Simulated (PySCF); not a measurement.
## PbS: G0W0 calculation

PbS (Fm-3m, 2 atoms in the cell), computed with Kohn-Sham DFT of a periodic cell in Gaussian orbitals, PBE, DZVP-MOLOPT-MGGA/GTH-MGGA (UZH), G0W0, no spin polarisation (PySCF 2.14.0).

The structure derives from an entry of the Crystallography Open Database.

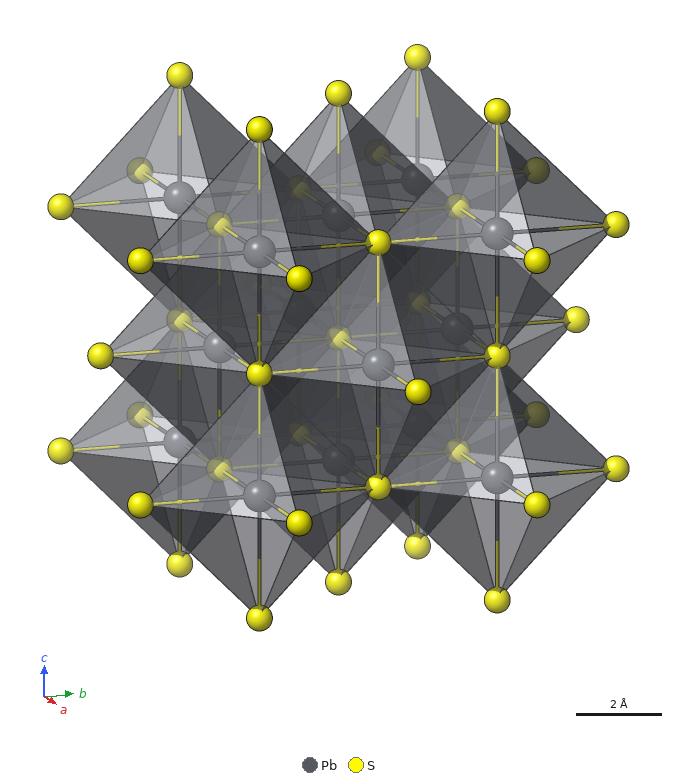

**Figure 1.** The structure (polyhedral view of the cell 4 times as large as that of the calculation, set on its symmetry axes, seen slightly off an axis; polyhedra are completed across the faces of the cell). An atom can appear more than once, as a periodic image.

**Input**
```python
import json
import numpy as np
from pyscf.pbc import gto, scf, dft, df
from pyscf.pbc.tools import pyscf_ase
from ase.io import read

atoms = read('PbS.cif')
cell = pyscf_ase.cell_from_ase(atoms)
cell.basis = {'Pb': 'DZVP-MOLOPT-MGGA-GTH-q4', 'S': 'DZVP-MOLOPT-MGGA-GTH-q6'}
cell.pseudo = {'Pb': 'GTH-MGGA-q4', 'S': 'GTH-MGGA-q6'}
cell.ke_cutoff = 56  # hartree
cell.exp_to_discard = 0.02
cell.precision = 1e-08
cell.max_memory = 5880  # MB
cell.verbose = 4
cell.build()

res = {}
kpts = cell.make_kpts([2, 2, 2])
mf = dft.KRKS(cell, kpts, xc='pbe')
mf = mf.rs_density_fit()
mf.with_df._cderi_to_save = 'cderi.h5'
mf.with_df.build(j_only=False)
mf.grids = dft.gen_grid.UniformGrids(cell)
mf.conv_tol = 1e-08
mf.max_cycle = 60

mf.kernel()
res.update(converged=bool(mf.converged), e_tot=mf.e_tot, nelec=cell.nelectron, nao=cell.nao, mesh=list(map(int, cell.mesh)), a=cell.lattice_vectors().tolist(), coords=cell.atom_coords().tolist(),
           mo_energy=[np.real(x).tolist() for x in mf.mo_energy], mo_occ=[np.real(x).tolist() for x in mf.mo_occ])
import h5py
print('fit functions by k pair:', sorted({v['0'].shape[0] for v in h5py.File(mf.with_df._cderi)['j3c'].values()}))
res.update(kpts=cell.get_scaled_kpts(kpts).tolist())
res['parts'] = {k: float(np.real(v)) for k, v in mf.scf_summary.items() if np.isscalar(v)}
json.dump(res, open('results.json', 'w'))
if not mf.converged:
    raise SystemExit('SCF not converged')

print('levels (eV)')
for i, kp in enumerate(res['kpts'][:40]):
    print('k %7.4f %7.4f %7.4f  ' % tuple(kp), ' '.join('%.3f' % (x * 27.211386) for x in res['mo_energy'][i][:10]))

# Mulliken populations
dm, s = np.asarray(mf.make_rdm1()), np.asarray(mf.get_ovlp())
sites = cell.aoslice_by_atom()[:, 2:]
tot = np.einsum('kij,kji->i', dm, s).real / len(kpts)
res['mulliken'] = [cell.atom_charge(i) - tot[a0:a1].sum() for i, (a0, a1) in enumerate(sites)]
print('Mulliken charges', np.round(res['mulliken'], 5))

from pyscf.pbc.gw.krgw_ac import KRGWAC
gw = KRGWAC(mf)
gw.fc = True
orbs = list(range(2, 8))
gw.kernel(orbs=orbs)
res['orbs'] = orbs
res['qp'] = np.asarray(gw.mo_energy).real.tolist()
res['done'] = True
json.dump(res, open('results.json', 'w'))
```

**File PbS.cif**
```
data_PbS
_cell_length_a 4.19420387
_cell_length_b 4.19420387
_cell_length_c 4.19420387
_cell_angle_alpha 60.00000000
_cell_angle_beta 60.00000000
_cell_angle_gamma 60.00000000
_space_group_name_H-M_alt 'P1'
_space_group_name_Hall 'P 1'
_space_group_IT_number 1
loop_
_space_group_symop_operation_xyz
'x,y,z'
loop_
_atom_site_label
_atom_site_type_symbol
_atom_site_symmetry_multiplicity
_atom_site_Wyckoff_symbol
_atom_site_fract_x
_atom_site_fract_y
_atom_site_fract_z
_atom_site_occupancy
Pb1 Pb 1 a 0.0000000000 0.0000000000 0.0000000000 1
S1 S 1 a 0.5000000000 0.5000000000 0.5000000000 1
```

Machine: 4 threads of Arm Neoverse V2, 24 GiB of memory available, shared host.

Launch command:
```bash
OMP_NUM_THREADS=4 python -u run.py > log
```

**Log**
```
Discarded 0 diffused primitive functions, 0 contracted functions

PySCF version 2.14.0

[INPUT] verbose = 4
[INPUT] num. atoms = 2
[INPUT] num. electrons = 10
[INPUT] charge = 0
[INPUT] spin (= nelec alpha-beta = 2S) = 0
[INPUT] symmetry False subgroup None
[INPUT] Mole.unit = angstrom
[INPUT] Symbol           X                Y                Z      unit          X                Y                Z       unit  Magmom
[INPUT]  1 Pb     0.000000000000   0.000000000000   0.000000000000 AA    0.000000000000   0.000000000000   0.000000000000 Bohr   0.0
[INPUT]  2 S      4.194203870000   2.421524733381   1.712276559784 AA    7.925896624891   4.576018549950   3.235733747505 Bohr   0.0

nuclear repulsion = -12.9682544214965
number of shells = 6
number of NR pGTOs = 72
number of NR cGTOs = 26
basis = {'Pb': 'DZVP-MOLOPT-MGGA-GTH-q4', 'S': 'DZVP-MOLOPT-MGGA-GTH-q6'}
ecp = {}
lattice vectors  a1 [7.925896625, 0.000000000, 0.000000000]
                 a2 [3.962948312, 6.864027825, 0.000000000]
                 a3 [3.962948312, 2.288009275, 6.471467495]
dimension = 3
low_dim_ft_type = None
Cell volume = 352.071
exp_to_discard = 0.02
rcut = 29.1430572074796 (nimgs = [5 5 5])
precision = 1e-08
pseudo = {'Pb': 'GTH-MGGA-q4', 'S': 'GTH-MGGA-q6'}
ke_cutoff = 56
    = [29 29 29] mesh (24389 PWs)
ETB for S: l = 0, exps = 0.24837047603522 * 2^n , n = 0..4
ETB for S: l = 1, exps = 0.24837047603522 * 2^n , n = 0..4
ETB for S: l = 2, exps = 0.24837047603522 * 2^n , n = 0..4
ETB for S: l = 3, exps = 0.24837047603522 * 2^n , n = 0..4
ETB for S: l = 4, exps = 0.24837047603522 * 2^n , n = 0..4
ETB for Pb: l = 0, exps = 0.14754992105368 * 2^n , n = 0..4
ETB for Pb: l = 1, exps = 0.14754992105368 * 2^n , n = 0..4
ETB for Pb: l = 2, exps = 0.14754992105368 * 2^n , n = 0..4
ETB for Pb: l = 3, exps = 0.14754992105368 * 2^n , n = 0..4
ETB for Pb: l = 4, exps = 0.14754992105368 * 2^n , n = 0..4

WARN: Even tempered Gaussians are generated as DF auxbasis for  S Pb

Drop primitive fitting functions with exponent < 0.02

******** <class 'pyscf.pbc.df.rsdf.RSGDF'> ********
cell num shells = 6, num cGTOs = 26, num pGTOs = 72
use_bvk = True
precision_R = 1e-10
precision_G = 1e-08
j2c_eig_always = False
omega = 0.3
ke_cutoff = 5.644529968155698
mesh_compact = [11 11 11] (1331 PWs)
auxbasis = {'S': [[0, [np.float64(3.97392761656352), 1]], [0, [np.float64(1.98696380828176), 1]], [0, [np.float64(0.99348190414088), 1]], [0, [np.float64(0.49674095207044), 1]], [0, [np.float64(0.24837047603522), 1]], [1, [np.float64(3.97392761656352), 1]], [1, [np.float64(1.98696380828176), 1]], [1, [np.float64(0.99348190414088), 1]], [1, [np.float64(0.49674095207044), 1]], [1, [np.float64(0.24837047603522), 1]], [2, [np.float64(3.97392761656352), 1]], [2, [np.float64(1.98696380828176), 1]], [2, [np.float64(0.99348190414088), 1]], [2, [np.float64(0.49674095207044), 1]], [2, [np.float64(0.24837047603522), 1]], [3, [np.float64(3.97392761656352), 1]], [3, [np.float64(1.98696380828176), 1]], [3, [np.float64(0.99348190414088), 1]], [3, [np.float64(0.49674095207044), 1]], [3, [np.float64(0.24837047603522), 1]], [4, [np.float64(3.97392761656352), 1]], [4, [np.float64(1.98696380828176), 1]], [4, [np.float64(0.99348190414088), 1]], [4, [np.float64(0.49674095207044), 1]], [4, [np.float64(0.24837047603522), 1]]], 'Pb': [[0, [np.float64(2.36079873685888), 1]], [0, [np.float64(1.18039936842944), 1]], [0, [np.float64(0.59019968421472), 1]], [0, [np.float64(0.29509984210736), 1]], [0, [np.float64(0.14754992105368), 1]], [1, [np.float64(2.36079873685888), 1]], [1, [np.float64(1.18039936842944), 1]], [1, [np.float64(0.59019968421472), 1]], [1, [np.float64(0.29509984210736), 1]], [1, [np.float64(0.14754992105368), 1]], [2, [np.float64(2.36079873685888), 1]], [2, [np.float64(1.18039936842944), 1]], [2, [np.float64(0.59019968421472), 1]], [2, [np.float64(0.29509984210736), 1]], [2, [np.float64(0.14754992105368), 1]], [3, [np.float64(2.36079873685888), 1]], [3, [np.float64(1.18039936842944), 1]], [3, [np.float64(0.59019968421472), 1]], [3, [np.float64(0.29509984210736), 1]], [3, [np.float64(0.14754992105368), 1]], [4, [np.float64(2.36079873685888), 1]], [4, [np.float64(1.18039936842944), 1]], [4, [np.float64(0.59019968421472), 1]], [4, [np.float64(0.29509984210736), 1]], [4, [np.float64(0.14754992105368), 1]]]}
auxcell precision= 1e-14
auxcell rcut = 27.13750795167664
omega_j2c = 0.4
mesh_j2c = [15 15 15] (3375 PWs)
auxcell num shells = 50, num cGTOs = 250, num pGTOs = 250
exp_to_discard = 0.02
len(kpts) = 8

******** <class 'pyscf.pbc.dft.krks.KRKS'> ********
method = KRKS
initial guess = minao
damping factor = 0
level_shift factor = 0
DIIS = <class 'pyscf.scf.diis.CDIIS'>
diis_start_cycle = 1
diis_space = 8
diis_damp = 0
SCF conv_tol = 1e-08
SCF conv_tol_grad = None
SCF max_cycles = 60
direct_scf = True
direct_scf_tol = 1e-13

******** PBC SCF flags ********
N kpts = 8
Exchange divergence treatment (exxdiv) = ewald
    madelung (= occupied orbital energy shift) = 0.20451863157220596
    Total energy shift due to Ewald probe charge = -1/2 * Nelec*madelung = -1.02259315786
DF object = <pyscf.pbc.df.rsdf.RSGDF object>
XC functionals = pbe
small_rho_cutoff = 0
Uniform grid, mesh = [29 29 29]
Set gradient conv threshold to 0.0001

******** <class 'pyscf.pbc.df.rsdf_builder._RSNucBuilder'> ********
mesh = [13 13 13] (2197 PWs)
ke_cutoff = 11.311896804017547
omega = 0.425723274285351
exclude_d_aux = False
exclude_dd_block = True
j2c_eig_always = False
has_long_range = True
nelec by numeric integration = 9.99767067129882
init E= -13.7227763785553
  HOMO = 0.201165274779  LUMO = 0.202813366985  gap/eV = 0.04485
nelec by numeric integration = 9.99999999999988
cycle= 1 E= -13.7994268936702  delta_E= -0.0767  |g|= 0.323  |ddm|= 7.82
  HOMO = 0.174360404121  LUMO = 0.199728363542  gap/eV = 0.69030
nelec by numeric integration = 9.999999999999876
cycle= 2 E= -13.7768180650593  delta_E= 0.0226  |g|= 0.821  |ddm|= 9.74
  HOMO = 0.19467153837  LUMO = 0.204600842635  gap/eV = 0.27019
nelec by numeric integration = 9.999999999999872
cycle= 3 E= -13.8057574946527  delta_E= -0.0289  |g|= 0.338  |ddm|= 0.969
  HOMO = 0.209084918774  LUMO = 0.210879559377  gap/eV = 0.04883
nelec by numeric integration = 9.999999999999869
cycle= 4 E= -13.8114938575979  delta_E= -0.00574  |g|= 0.00647  |ddm|= 0.633
  HOMO = 0.209448143363  LUMO = 0.211185159354  gap/eV = 0.04727
nelec by numeric integration = 9.999999999999869
cycle= 5 E= -13.81149584745  delta_E= -1.99e-06  |g|= 0.000166  |ddm|= 0.0131
  HOMO = 0.209444418292  LUMO = 0.211187258837  gap/eV = 0.04743
nelec by numeric integration = 9.999999999999869
cycle= 6 E= -13.8114958489538  delta_E= -1.5e-09  |g|= 5.92e-06  |ddm|= 0.000403
  HOMO = 0.209444817982  LUMO = 0.211187277286  gap/eV = 0.04741
```

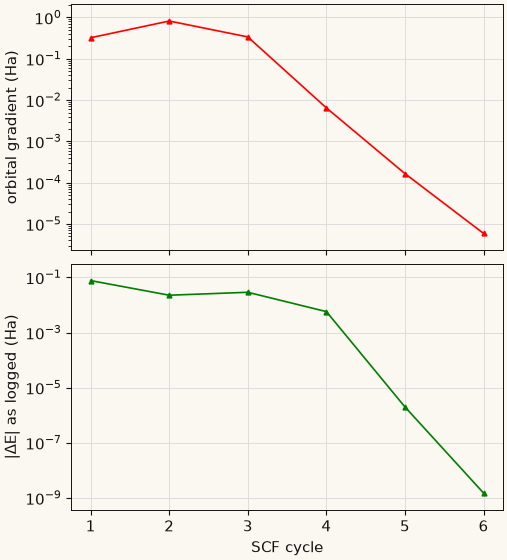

**Figure 2.** Convergence of the self-consistent field: orbital gradient and size of the energy change against the SCF cycle. The residual comes down, with one marked jump up, by a factor of about 2.5, at step 2.

```
nelec by numeric integration = 9.999999999999865
Extra cycle  E= -13.8114958489521  delta_E= 1.66e-12  |g|= 8.11e-06  |ddm|= 4.58e-05
converged SCF energy = -13.8114958489521
fit functions by k pair: [250]
levels (eV)
k  0.0000  0.0000  0.0000   -7.789 -0.562 3.652 3.652 3.652 10.358 10.358 10.358 12.759 12.759
k  0.0000  0.0000  0.5000   -6.287 -3.679 4.063 4.063 5.699 5.747 7.072 7.072 14.991 19.222
k  0.0000  0.5000  0.0000   -6.287 -3.679 4.063 4.063 5.699 5.747 7.072 7.072 14.991 19.222
k  0.0000  0.5000  0.5000   -6.048 -2.061 0.269 2.184 2.184 9.569 11.080 11.080 11.272 17.350
k  0.5000  0.0000  0.0000   -6.287 -3.679 4.063 4.063 5.699 5.747 7.072 7.072 14.991 19.222
k  0.5000  0.0000  0.5000   -6.048 -2.061 0.269 2.184 2.184 9.569 11.080 11.080 11.272 17.350
k  0.5000  0.5000  0.0000   -6.048 -2.061 0.269 2.184 2.184 9.569 11.080 11.080 11.272 17.350
k  0.5000  0.5000  0.5000   -6.287 -3.679 4.063 4.063 5.699 5.747 7.072 7.072 14.991 19.222
Mulliken charges [ 0.93587 -0.93587]

******** <class 'pyscf.pbc.gw.krgw_ac.KRGWAC'> ********
method = KRGWAC
GW nocc = 5, nvir = 21, nkpts = 8
orbital list = [2, 3, 4, 5, 6, 7]
off-diagonal self-energy = False
GW density matrix = False
density-fitting for exchange = False
outcore for self-energy= False
finite size corrections = True
grids for finite size corrections = False
broadening parameter = 5.000e-03
number of grids = 100
analytic continuation method = pade
imaginary frequency cutoff = 5.0
Pade points = 18
Pade step ratio = 0.667
use perturbative linearized QP eqn = False
QPE max iter = 100
QPE tolerance = 1.0e-06

WARN: GW QP energies may not be sorted from min to max
```

**Results in brief**

```json
{"quantity": "outcome", "value": "converged"}
{"quantity": "space group (tolerance 0.01 Å)", "value": "Fm-3m (225)"}
{"quantity": "electrons treated", "value": "10"}
{"quantity": "free energy", "value": "−375.8299 eV"}
{"quantity": "total energy", "value": "−375.8299 eV"}
{"quantity": "quasiparticle gap", "value": "0.64 eV"}
{"quantity": "Fermi energy", "value": "5.699 eV"}
{"quantity": "gap on the k-point mesh", "value": "0.05 eV"}
{"quantity": "wall time", "value": "1.9 min (CPU time 4.6 min)"}
{"quantity": "peak memory", "value": "0.5 GiB"}
```

**Notes**

Notes on the run: Even tempered Gaussians are generated as DF auxbasis for  S Pb; GW QP energies may not be sorted from min to max. Points of doubt noted for this run: coarse mesh; small mesh and basis. Spin–orbit coupling is left out, which matters for Pb. The k-point mesh may be coarse for a cell of this size, so the results may not be converged.
